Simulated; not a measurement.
## Band-structure calculation, with input and output: SrIn₂O₄ (part 2 of 2)

Continued. System: SrIn₂O₄ (Pnma, 28 atoms in the cell). Method: DFT PBE, spin-orbit coupling, plane waves, PAW; cutoff 420 eV, 4×8×4 k-mesh, Gaussian smearing of 0.02 eV. The structure derives from an entry of the Crystallography Open Database.

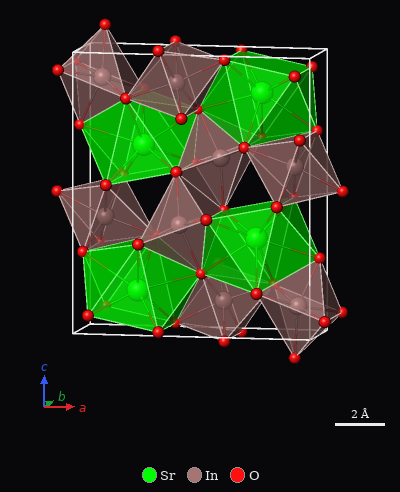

**Figure 1.** The input geometry (polyhedral view of the cell of the calculation, seen slightly off an axis; polyhedra are completed across the faces of the cell).

**The program's output, continued**
```
--- Forces (eV/Å), atoms counted from 1 ---
  atom   1  Sr    -0.00046399     0.00000000    -0.00209408
  atom   2  Sr     0.00046399     0.00000000     0.00209408
  atom   3  Sr    -0.00046399    -0.00000000     0.00209408
  atom   4  Sr     0.00046399     0.00000000    -0.00209408
  atom   5  In     0.00352483     0.00000000     0.00206191
  atom   6  In    -0.00352483     0.00000000    -0.00206191
  atom   7  In     0.00352483     0.00000000    -0.00206191
  atom   8  In    -0.00352483     0.00000000     0.00206191
  atom   9  In    -0.00224494     0.00000000     0.00472119
  atom  10  In     0.00224494     0.00000000    -0.00472119
  atom  11  In    -0.00224494     0.00000000    -0.00472119
  atom  12  In     0.00224494     0.00000000     0.00472119
  atom  13  O     -0.00010231     0.00000000    -0.00323663
  atom  14  O      0.00010231     0.00000000     0.00323663
  atom  15  O     -0.00010231     0.00000000     0.00323663
  atom  16  O      0.00010231     0.00000000    -0.00323663
  atom  17  O     -0.00316641     0.00000000     0.00111191
  atom  18  O      0.00316641    -0.00000000    -0.00111191
  atom  19  O     -0.00316641     0.00000000    -0.00111191
  atom  20  O      0.00316641    -0.00000000     0.00111191
  atom  21  O      0.00162789     0.00000000     0.00060297
  atom  22  O     -0.00162789     0.00000000    -0.00060297
  atom  23  O      0.00162789     0.00000000    -0.00060297
  atom  24  O     -0.00162789     0.00000000     0.00060297
  atom  25  O     -0.00073495     0.00000000    -0.00057112
  atom  26  O      0.00073495     0.00000000     0.00057112
  atom  27  O     -0.00073495    -0.00000000     0.00057112
  atom  28  O      0.00073495     0.00000000    -0.00057112
  max |Σ_I F_I| component: 4.34e-19 eV/Å
--- Stress (GPa, compression-positive) ---
       -0.001032       0.000000       0.000000
        0.000000      -0.047392       0.000000
        0.000000       0.000000      -0.008227
  P = ⅓ Tr σ = -0.0189 GPa (-0.189 kbar)
--- Band table (eV; the first three rows and the last of 45) ---
  k-point 0: bands = ["-23.5687", "-23.5687", "-23.5684", "-23.5684", "-23.5679", "-23.5679", "-23.5678", "-23.5678", "-8.3399", "-8.3399", ... 86 levels left out ..., "-3.2446", "-3.2446", "-3.2215", "-3.2215", "-3.1984", "-3.1984", "-3.1932", "-3.1932", "-3.1285", "-3.1285", "-3.0792", "-3.0792", "-3.0676", "-3.0676", "-3.0619", "-3.0619", "-3.0468", "-3.0468", "-3.0321", "-3.0321", "-2.9775", "-2.9775", "-2.9716", "-2.9716", "-2.9549", "-2.9549", "-2.9219", "-2.9219", "-2.8874",
      "-2.8874", "-2.8633", "-2.8633", "-2.8118", "-2.8118", "-2.8064", "-2.8064", "-2.7784", "-2.7784", "-2.6795", "-2.6795", "-2.6319", "-2.6319", "-2.5495", "-2.5495", "-2.4052", "-2.4052", "-2.2084", "-2.2084", "3.6858", "3.6858", "4.1718", "4.1718", "4.2297", "4.2297", "4.8109", "4.8109", "4.8486", "4.8486", "5.0768", "5.0768", "5.2040", "5.2040", "5.2773", "5.2773", "5.6910", "5.6910", "5.7945", "5.7945", "6.6012",
      "6.6012", "6.6049", "6.6049", "6.7258", "6.7258", "6.7501", "6.7501", "6.9001", "6.9001", "6.9278", "6.9278", "6.9773", "6.9773", "7.0505", "7.0505", "7.0822", "7.0822", "7.2083", "7.2083", "7.2272", "7.2272", "7.3220", "7.3220", "7.3795", "7.3795", "7.4675", "7.4675", "7.5114", "7.5114", "7.5551", "7.5551", "7.8003", "7.8003", "7.8797", "7.8797", "7.9533", "7.9533", "7.9765", "7.9765", "8.1012",
      "8.1012", "8.1110", "8.1110", "8.1338", "8.1338", "8.1662", "8.1662", "8.2678", "8.2678", "8.3211", "8.3211", "8.3642", "8.3642", "8.3685", "8.3685", "8.4412", "8.4412", "8.5156", "8.5156", "8.5423", "8.5423", "8.5510", "8.5510", "8.5707", "8.5707", "8.5990", "8.5990", "8.6050", "8.6050", "8.6638", "8.6638", "8.6872", "8.6872", "8.7132", "8.7132", "10.5767", "10.5767", "12.4566", "12.4566", "12.7384",
      "12.7384", "13.0369", "13.0369", "13.4408", "13.4408", "13.8716", "13.8716", "13.8962", "13.8962", "14.0451", "14.0451", "14.4113", "14.4113", "14.4329", "14.4329", "14.4370", "14.4370", "14.4549", "14.4549", "15.0308", "15.0308", "15.2891", "15.2891", "15.3630", "15.3630", "15.4648", "15.4648", "15.6140", "15.6140", "15.7463", "15.7463", "15.9830", "15.9830", "16.0074", "16.0074", "16.7649", "16.7649", "17.2498", "17.2498", "17.3275",
      "17.3275", "17.5807", "17.5807", "17.5837", "17.5837", "18.3371", "18.3371", "18.3966", "18.3966", "18.5079", "18.5079"]
  k-point 1: bands = ["-23.5687", "-23.5687", "-23.5685", "-23.5685", "-23.5679", "-23.5679", "-23.5678", "-23.5678", "-8.3191", "-8.3191", ... 86 levels left out ..., "-3.2397", "-3.2397", "-3.2240", "-3.2240", "-3.1973", "-3.1973", "-3.1938", "-3.1938", "-3.1157", "-3.1157", "-3.0765", "-3.0765", "-3.0669", "-3.0669", "-3.0644", "-3.0644", "-3.0476", "-3.0476", "-3.0345", "-3.0345", "-2.9801", "-2.9801", "-2.9769", "-2.9769", "-2.9530", "-2.9530", "-2.9310", "-2.9310", "-2.8855",
      "-2.8855", "-2.8702", "-2.8702", "-2.8112", "-2.8112", "-2.8069", "-2.8069", "-2.7911", "-2.7911", "-2.7000", "-2.7000", "-2.6243", "-2.6243", "-2.5131", "-2.5131", "-2.3831", "-2.3831", "-2.2343", "-2.2343", "3.7338", "3.7338", "4.0538", "4.0538", "4.2902", "4.2902", "4.6500", "4.6500", "4.9602", "4.9602", "5.1903", "5.1903", "5.2219", "5.2219", "5.2473", "5.2473", "5.6802", "5.6802", "5.7720", "5.7720", "6.5188",
      "6.5188", "6.5514", "6.5514", "6.7380", "6.7380", "6.8696", "6.8696", "6.9076", "6.9076", "6.9257", "6.9257", "6.9696", "6.9696", "7.0795", "7.0795", "7.1071", "7.1071", "7.2088", "7.2088", "7.2865", "7.2865", "7.3575", "7.3575", "7.3797", "7.3797", "7.4892", "7.4892", "7.5368", "7.5368", "7.5731", "7.5731", "7.6604", "7.6604", "7.8017", "7.8017", "7.8373", "7.8373", "8.0280", "8.0280", "8.0589",
      "8.0589", "8.1217", "8.1217", "8.1840", "8.1840", "8.2507", "8.2507", "8.2618", "8.2618", "8.3104", "8.3104", "8.3339", "8.3339", "8.3706", "8.3706", "8.4611", "8.4611", "8.4694", "8.4694", "8.5288", "8.5288", "8.5503", "8.5503", "8.5664", "8.5664", "8.6006", "8.6006", "8.6101", "8.6101", "8.6701", "8.6701", "8.6815", "8.6815", "8.6886", "8.6886", "10.8212", "10.8212", "12.0079", "12.0079", "12.9335",
      "12.9335", "13.2203", "13.2203", "13.3981", "13.3981", "13.6204", "13.6204", "13.9414", "13.9414", "14.1588", "14.1588", "14.3426", "14.3426", "14.3726", "14.3726", "14.5498", "14.5498", "14.5763", "14.5763", "15.0519", "15.0519", "15.3317", "15.3317", "15.4116", "15.4116", "15.4351", "15.4351", "15.5960", "15.5960", "15.6139", "15.6139", "15.9433", "15.9433", "15.9590", "15.9590", "16.8541", "16.8541", "17.3107", "17.3107", "17.3350",
      "17.3350", "17.4172", "17.4172", "17.7560", "17.7560", "18.3006", "18.3006", "18.3170", "18.3170", "18.4271", "18.4271"]
  k-point 2: bands = ["-23.5686", "-23.5686", "-23.5686", "-23.5686", "-23.5678", "-23.5678", "-23.5678", "-23.5678", "-8.2686", "-8.2686", ... 86 levels left out ..., "-3.2307", "-3.2307", "-3.2307", "-3.2307", "-3.1954", "-3.1954", "-3.1954", "-3.1954", "-3.0864", "-3.0864", "-3.0864", "-3.0864", "-3.0665", "-3.0665", "-3.0665", "-3.0665", "-3.0450", "-3.0450", "-3.0450", "-3.0450", "-2.9825", "-2.9825", "-2.9825", "-2.9825", "-2.9460", "-2.9460", "-2.9460", "-2.9460", "-2.8798",
      "-2.8798", "-2.8798", "-2.8798", "-2.8093", "-2.8093", "-2.8093", "-2.8093", "-2.7672", "-2.7672", "-2.7672", "-2.7672", "-2.5474", "-2.5474", "-2.5474", "-2.5474", "-2.3040", "-2.3040", "-2.3040", "-2.3040", "3.8688", "3.8688", "3.8688", "3.8688", "4.4369", "4.4369", "4.4369", "4.4369", "5.1393", "5.1393", "5.1393", "5.1393", "5.2499", "5.2499", "5.2499", "5.2499", "5.7074", "5.7074", "5.7074", "5.7074", "6.4983",
      "6.4983", "6.4983", "6.4983", "6.7868", "6.7868", "6.7868", "6.7868", "6.9342", "6.9342", "6.9342", "6.9342", "7.1025", "7.1025", "7.1025", "7.1025", "7.1614", "7.1614", "7.1614", "7.1614", "7.3319", "7.3319", "7.3319", "7.3319", "7.4806", "7.4806", "7.4806", "7.4806", "7.5470", "7.5470", "7.5470", "7.5470", "7.6396", "7.6396", "7.6396", "7.6396", "7.9445", "7.9445", "7.9445", "7.9445", "8.0004",
      "8.0004", "8.0004", "8.0004", "8.2202", "8.2202", "8.2202", "8.2202", "8.3353", "8.3353", "8.3353", "8.3353", "8.3573", "8.3573", "8.3573", "8.3573", "8.4835", "8.4835", "8.4835", "8.4835", "8.5551", "8.5551", "8.5551", "8.5551", "8.5693", "8.5693", "8.5693", "8.5693", "8.6066", "8.6066", "8.6066", "8.6066", "8.6824", "8.6824", "8.6824", "8.6824", "11.3761", "11.3761", "11.3761", "11.3761", "13.1772",
      "13.1772", "13.1772", "13.1772", "13.4280", "13.4280", "13.4280", "13.4280", "14.0618", "14.0618", "14.0618", "14.0618", "14.3638", "14.3638", "14.3638", "14.3638", "14.6303", "14.6303", "14.6303", "14.6303", "15.2255", "15.2255", "15.2255", "15.2255", "15.3855", "15.3855", "15.3855", "15.3855", "15.6078", "15.6078", "15.6078", "15.6078", "15.8813", "15.8813", "15.8813", "15.8813", "17.0640", "17.0640", "17.0640", "17.0640", "17.4365",
      "17.4365", "17.4365", "17.4365", "17.9939", "17.9939", "17.9939", "17.9939", "18.2865", "18.2865", "18.2865", "18.2865"]
  k-point 44: bands = ["-23.4556", "-23.4556", "-23.4556", "-23.4556", "-23.4556", "-23.4556", "-23.4556", "-23.4556", "-8.0423", "-8.0423", ... 86 levels left out ..., "-3.1236", "-3.1236", "-3.1236", "-3.1236", "-3.1120", "-3.1120", "-3.1120", "-3.1120", "-3.0133", "-3.0133", "-3.0133", "-3.0133", "-3.0053", "-3.0053", "-3.0053", "-3.0053", "-2.8990", "-2.8990", "-2.8990", "-2.8990", "-2.8706", "-2.8706", "-2.8706", "-2.8706", "-2.7913", "-2.7913", "-2.7913", "-2.7913", "-2.7874",
      "-2.7874", "-2.7874", "-2.7874", "-2.4865", "-2.4865", "-2.4865", "-2.4865", "-2.4758", "-2.4758", "-2.4758", "-2.4758", "-2.1881", "-2.1881", "-2.1881", "-2.1881", "-2.1835", "-2.1835", "-2.1835", "-2.1835", "4.2178", "4.2178", "4.2178", "4.2178", "4.2209", "4.2209", "4.2209", "4.2209", "4.3945", "4.3945", "4.3945", "4.3945", "4.3990", "4.3990", "4.3990", "4.3990", "5.4444", "5.4444", "5.4444", "5.4444", "5.4649",
      "5.4649", "5.4649", "5.4649", "5.8784", "5.8784", "5.8784", "5.8784", "5.9175", "5.9175", "5.9175", "5.9175", "6.3140", "6.3140", "6.3140", "6.3140", "6.3338", "6.3338", "6.3338", "6.3338", "6.7443", "6.7443", "6.7443", "6.7443", "6.7714", "6.7714", "6.7714", "6.7714", "7.1671", "7.1671", "7.1671", "7.1671", "7.1822", "7.1822", "7.1822", "7.1822", "7.8124", "7.8124", "7.8124", "7.8124", "7.8132",
      "7.8132", "7.8132", "7.8132", "7.8597", "7.8597", "7.8597", "7.8597", "7.8620", "7.8620", "7.8620", "7.8620", "8.0402", "8.0402", "8.0402", "8.0402", "8.0465", "8.0465", "8.0465", "8.0465", "8.4551", "8.4551", "8.4551", "8.4551", "8.4620", "8.4620", "8.4620", "8.4620", "8.6688", "8.6688", "8.6688", "8.6688", "8.6707", "8.6707", "8.6707", "8.6707", "14.2316", "14.2316", "14.2316", "14.2316", "14.2333",
      "14.2333", "14.2333", "14.2333", "14.5832", "14.5832", "14.5832", "14.5832", "14.5852", "14.5852", "14.5852", "14.5852", "15.6533", "15.6533", "15.6533", "15.6533", "15.6788", "15.6788", "15.6788", "15.6788", "16.1594", "16.1594", "16.1594", "16.1594", "16.1803", "16.1803", "16.1803", "16.1803", "16.8386", "16.8386", "16.8386", "16.8386", "16.8423", "16.8423", "16.8423", "16.8423", "17.0013", "17.0013", "17.0013", "17.0013", "17.0015",
      "17.0015", "17.0015", "17.0015", "17.8813", "17.8813", "17.8813", "17.8813", "17.9432", "17.9432", "17.9432", "17.9432"]
--- Löwdin populations: 28 sites ---
  site symbol       q [e]
     0     Sr      8.1721
     1     Sr      8.1721
     2     Sr      8.1721
     3     Sr      8.1721
     4     In     11.9999
     5     In     11.9999
     6     In     11.9999
     7     In     11.9999
     8     In     11.9991
     9     In     11.9991
    10     In     11.9991
    11     In     11.9991
    12      O      6.8501
    13      O      6.8501
    14      O      6.8501
    15      O      6.8501
    16      O      6.8909
    17      O      6.8909
    18      O      6.8909
    19      O      6.8909
    20      O      6.8373
    21      O      6.8373
    22      O      6.8373
    23      O      6.8373
    24      O      6.8830
    25      O      6.8830
    26      O      6.8830
    27      O      6.8830
  spilling = 0.006126 (of n_electrons = 240.000000)
```

**File populations.tsv**
```
# site	symbol	l	j	q
# orbitals = lowdin
# n_electrons = 240.000000
# spilling = 0.006126
0	Sr	0_4S	0.5	1.912430
0	Sr	0_5S	0.5	0.305416
0	Sr	1_4P	0.5	1.985476
0	Sr	1_4P	1.5	3.968806
1	Sr	0_4S	0.5	1.912430
1	Sr	0_5S	0.5	0.305416
1	Sr	1_4P	0.5	1.985476
1	Sr	1_4P	1.5	3.968806
2	Sr	0_4S	0.5	1.912430
2	Sr	0_5S	0.5	0.305416
2	Sr	1_4P	0.5	1.985476
2	Sr	1_4P	1.5	3.968806
3	Sr	0_4S	0.5	1.912430
3	Sr	0_5S	0.5	0.305416
3	Sr	1_4P	0.5	1.985476
3	Sr	1_4P	1.5	3.968806
4	In	0_5S	0.5	0.744610
4	In	1_5P	0.5	0.432266
4	In	1_5P	1.5	0.831459
4	In	2_4D	1.5	3.996878
4	In	2_4D	2.5	5.994728
5	In	0_5S	0.5	0.744610
5	In	1_5P	0.5	0.432266
5	In	1_5P	1.5	0.831459
5	In	2_4D	1.5	3.996878
5	In	2_4D	2.5	5.994728
6	In	0_5S	0.5	0.744610
6	In	1_5P	0.5	0.432266
6	In	1_5P	1.5	0.831459
6	In	2_4D	1.5	3.996878
6	In	2_4D	2.5	5.994728
7	In	0_5S	0.5	0.744610
7	In	1_5P	0.5	0.432266
7	In	1_5P	1.5	0.831459
7	In	2_4D	1.5	3.996878
7	In	2_4D	2.5	5.994728
8	In	0_5S	0.5	0.748330
8	In	1_5P	0.5	0.431039
8	In	1_5P	1.5	0.828847
8	In	2_4D	1.5	3.996623
8	In	2_4D	2.5	5.994263
9	In	0_5S	0.5	0.748330
9	In	1_5P	0.5	0.431039
9	In	1_5P	1.5	0.828847
9	In	2_4D	1.5	3.996623
9	In	2_4D	2.5	5.994263
10	In	0_5S	0.5	0.748330
10	In	1_5P	0.5	0.431039
10	In	1_5P	1.5	0.828847
10	In	2_4D	1.5	3.996623
10	In	2_4D	2.5	5.994263
11	In	0_5S	0.5	0.748330
11	In	1_5P	0.5	0.431039
11	In	1_5P	1.5	0.828847
11	In	2_4D	1.5	3.996623
11	In	2_4D	2.5	5.994263
12	O	0_2S	0.5	1.765954
12	O	1_2P	0.5	1.699984
12	O	1_2P	1.5	3.384188
13	O	0_2S	0.5	1.765954
13	O	1_2P	0.5	1.699984
13	O	1_2P	1.5	3.384188
14	O	0_2S	0.5	1.765954
14	O	1_2P	0.5	1.699984
14	O	1_2P	1.5	3.384188
15	O	0_2S	0.5	1.765954
15	O	1_2P	0.5	1.699984
15	O	1_2P	1.5	3.384188
16	O	0_2S	0.5	1.778731
16	O	1_2P	0.5	1.709027
16	O	1_2P	1.5	3.403108
17	O	0_2S	0.5	1.778731
17	O	1_2P	0.5	1.709027
17	O	1_2P	1.5	3.403108
18	O	0_2S	0.5	1.778731
18	O	1_2P	0.5	1.709027
18	O	1_2P	1.5	3.403108
19	O	0_2S	0.5	1.778731
19	O	1_2P	0.5	1.709027
19	O	1_2P	1.5	3.403108
20	O	0_2S	0.5	1.745911
20	O	1_2P	0.5	1.702471
20	O	1_2P	1.5	3.388867
21	O	0_2S	0.5	1.745911
21	O	1_2P	0.5	1.702471
21	O	1_2P	1.5	3.388867
22	O	0_2S	0.5	1.745911
22	O	1_2P	0.5	1.702471
22	O	1_2P	1.5	3.388867
23	O	0_2S	0.5	1.745911
23	O	1_2P	0.5	1.702471
23	O	1_2P	1.5	3.388867
24	O	0_2S	0.5	1.774597
24	O	1_2P	0.5	1.707953
24	O	1_2P	1.5	3.400481
25	O	0_2S	0.5	1.774597
25	O	1_2P	0.5	1.707953
25	O	1_2P	1.5	3.400481
26	O	0_2S	0.5	1.774597
26	O	1_2P	0.5	1.707953
26	O	1_2P	1.5	3.400481
27	O	0_2S	0.5	1.774597
27	O	1_2P	0.5	1.707953
27	O	1_2P	1.5	3.400481
```

**Key numbers**

| quantity | value |
| --- | --- |
| outcome | converged |
| space group (tolerance 0.01 Å) | Pnma (62) |
| electrons treated | 240 |
| free energy | −68071.2417 eV |
| Fermi energy | 9.667 eV |
| gap on the k-point mesh | 1.82 eV |
| gap on the band path | 1.82 eV |
| net moment of the cell | 0.00 μB |
| integrated absolute moment | 0.00 μB |
| pressure | −0.02 GPa |
| largest force (length of the vector) | 0.005 eV/Å |
| hardware | 8 threads of Arm Neoverse V1, 24 GiB of memory available, shared host |
| wall time | 36 min (CPU time 4.8 h) |
| peak memory | 17 GiB |
